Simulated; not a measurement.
System: Sb2Ru.

```cif
data_structure
_symmetry_space_group_name_H-M 'P 1'
_symmetry_Int_Tables_number 1
_cell_length_a 5.8351
_cell_length_b 6.5312
_cell_length_c 3.0800
_cell_angle_alpha 90.000
_cell_angle_beta 90.000
_cell_angle_gamma 90.000
_cell_volume 117.38
loop_
_atom_site_label
_atom_site_type_symbol
_atom_site_fract_x
_atom_site_fract_y
_atom_site_fract_z
_atom_site_occupancy
Sb1 Sb 0.17941 0.35817 0.00000 1
Sb2 Sb 0.82059 0.64183 0.00000 1
Sb3 Sb 0.67941 0.14183 0.50000 1
Sb4 Sb 0.32059 0.85817 0.50000 1
Ru1 Ru 0.00000 0.00000 0.00000 1
Ru2 Ru 0.50000 0.50000 0.50000 1
```

Space group Pnnm; changed on purpose from its base cell (volume × 0.91, shape and atoms relaxed); computed pressure about 15 GPa in this cell; computed without spin polarisation.

Method: DFT r2SCAN, scalar-relativistic, plane waves, PAW.

What can the converged valence pseudo-density and electron localisation function tell about the bonding?

Sb–Sb (2.80 Å): the density is about 0.45 e/Å³ at the midpoint; the ELF peaks at about 0.75 between the atoms.

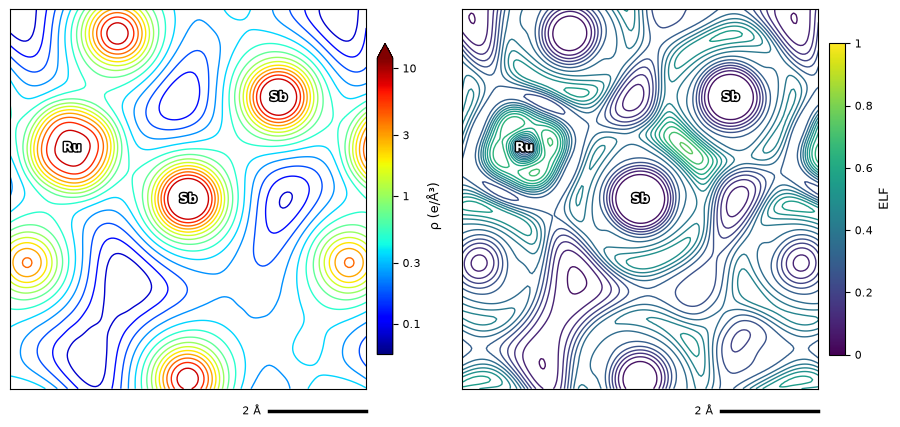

Computed valence pseudo-density and electron localisation function on the (111) plane of the conventional cell, in this order. Atoms just off the plane (Sb, 0.4 Å away) can leave unmarked features too.

Core electrons are frozen (PAW), and the valence fields are smoothed inside the atomic spheres.

Time and hardware: the r2SCAN fixed-volume relaxation behind this (6 atoms in its input) took 2 min of wall time on 2 threads of virtual AMD Turin (Zen 5), with a peak memory of 1.1 GiB. Command: `dft run input.yaml --threads 2 --pin off --max-ram 5120MiB --backend cpu --events-out ev --progress --plain --runs-dir out`. The host was shared with other jobs. The program was a development build.
